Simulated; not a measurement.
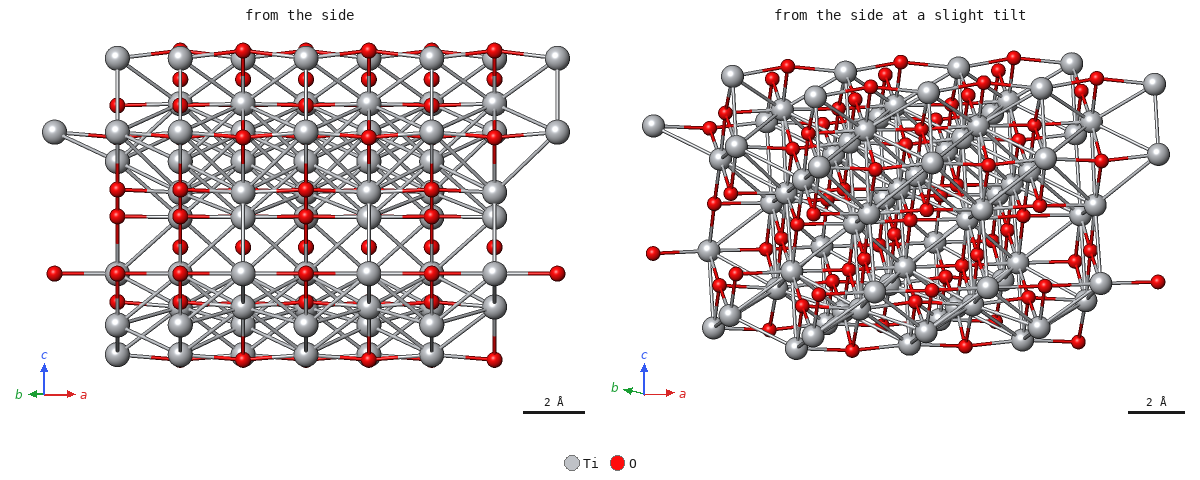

A ball-and-stick picture of a periodic slab, seen from the side and from the side at a slight tilt. The surface normal points up in side views; the vacuum is left out. 3×2 cells are drawn in the plane, with atoms at the edges repeated.

The cell holds 10 Ti, 10 O. The slab was cut from bulk TiO (C2/m).

Q: Give the termination of both faces.

A: The top face ends in O and Ti, the bottom face in O and Ti.

Q: How thick is it?

A: About 10 Å from the lowest to the highest atom.

Q: State the number of planes and their content from above.

A: Twelve planes: TiO / O / TiO / TiO / Ti / TiO / TiO / O / TiO / TiO / Ti / TiO.

Q: Index the surface.

A: (0 0 1).

Level of theory: DFT PBE, scalar-relativistic, plane waves, PAW. Settings were E_cut = 420 eV, 9×8×1 k-points, Gaussian smearing of 0.1 eV, no spin polarisation.

Q: Work functions?

A: 2.66 eV at the top and 2.86 eV at the bottom.

Its origin is a structure based on an entry of the Crystallography Open Database, from which, or from its relaxed cell, a slab was cut. The atoms were relaxed in a fixed cell with DFT PBE, scalar-relativistic, plane waves, PAW.

The PBE relaxation behind this (20 atoms in its input) took 8.4 min (wall time) on 2 threads of AMD EPYC 9R45 (Zen 5), with a peak memory of 1.9 GiB. Command: `dft run input.yaml --threads 2 --pin off --max-ram 5120MiB --backend cpu --events-out ev --progress --plain --runs-dir out`. The host was shared with other jobs. The program was a development build.
